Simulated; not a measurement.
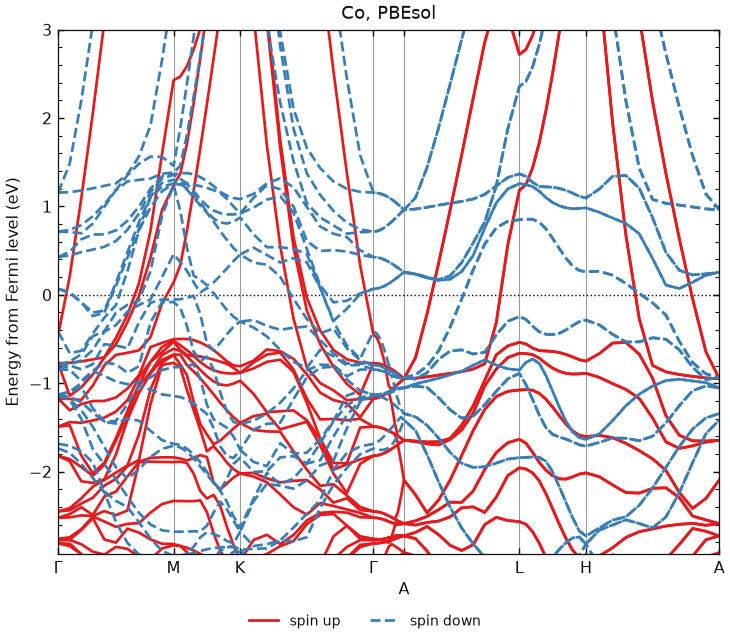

Band structure of Co, space group P6_3/mmc, 4 atoms in the cell (a = 2.471 Å, c = 8.088 Å (hexagonal axes)). Computed with an electronic-structure code: PBEsol, all-electron LAPW, collinear spin, ferromagnetic start, no spin-orbit coupling, 12×12×4 k mesh, Fermi-Dirac smearing of 0.05 eV. Energies are counted from the Fermi level. The path runs straight from each named point to the next.

A metal: bands cross the Fermi level along this path. At L the nearest levels lie 0.25 eV below and 0.85 eV above the Fermi level.

The run ends ferromagnetic, with 6.59 μB a cell. The cell is at −6 GPa in this functional. Bands are joined in order of energy, so crossings between the computed points show as kinks or gaps.

Timing: the PBEsol band structure behind this (4 atoms in its input) needed 15 s of wall time on 4 threads of Intel Xeon 6975P-C (Granite Rapids), with a peak memory of 0.87 GiB. The host was shared with other jobs. The program was a development build.
